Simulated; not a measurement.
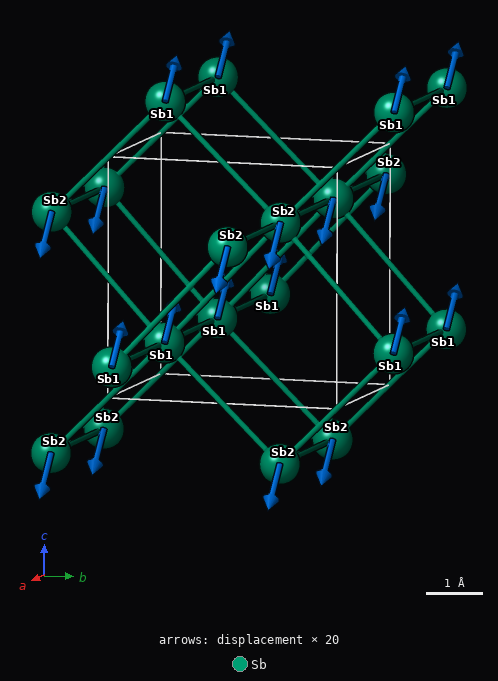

A relaxation of solid Sb (set up in P2_1/m). The starting structure is drawn; blue arrows show the displacements (the part carried along by the change of the cell is left out), 20 times their true length.

Style: ball-and-stick. Shown: the cell of the calculation, slightly off an axis.

The run lets cell and atoms move.

Theory: Kohn-Sham DFT of a periodic cell, PBE, built-in PAW.

The input:
```yaml
crystal:
  lattice:
    - [3.122402, 0.0, 0.0]
    - [0.0, 4.347518, 0.0]
    - [-0.038915, 0.0, 4.405852]
  atoms:
    - { symbol: Sb, position: [0.011389, 0.25, 0.241166] }
    - { symbol: Sb, position: [0.988611, 0.75, 0.758834] }
hamiltonian:
  xc: pbe
  pseudopotentials: { kind: paw }
kpoints:
  mp_grid: { grid: [9, 6, 6] }
scf:
  occupations: { method: fermi_dirac, width: 0.05 }
output:
  forces: true
  stress: true
  eigenvalues: true
relax:
  f_tol: 0.01
  max_steps: 40
  cell: { stress_tol: 0.05 }
```

Command:
```bash
dft run input.yaml --threads 2 --pin off --max-ram 5632MiB --backend cpu --events-out ev --progress --plain --runs-dir out
```

Describe the change and its energy.

Answer. The largest moves relative to the cell, 0.053 Å, are those of Sb1 and Sb2. Sb1 goes roughly along [−1 0 1]. The volume changes by +0.5 %, with a 3.122 → 3.135 Å (+0.4 %), b 4.348 → 4.379 Å (+0.7 %), c 4.406 → 4.380 Å (−0.6 %), β 90.5° → 90.0°. Among the contacts that change: Sb1–Sb2 3.040 → 3.097 Å, Sb1–Sb2 (another image) 3.152 → 3.097 Å, Sb1–Sb1 3.122 → 3.135 Å. Bond angles that change, for instance: Sb2–Sb1–Sb2 176.7° → 180.0°, Sb2–Sb1–Sb2 87.2° → 90.0°. Within 0.06 Å the space group is P2_1/m at the start and Pm-3m at the end; at a tighter tolerance it can be lower. After 8 accepted moves (10 points after the start) the energy has fallen by 1.6 meV per atom. Largest force component: 0.047 eV/Å at the start, 0.00024 eV/Å at the end. The pressure goes from 0.44 to 0.00 GPa. The line search rejected the trial step at point 6 of the run, counted from 0. The SCF was repeated once at an unchanged geometry on a basis and grid sized afresh for the cell, which shifted the energy by less than 0.05 meV per atom at most. At step 6 the optimiser overshot: the energy rose above the start, and later steps came back. Cost: 44 s on 2 threads of Arm Neoverse V1, with other jobs on the host, peak memory 0.4 GiB.
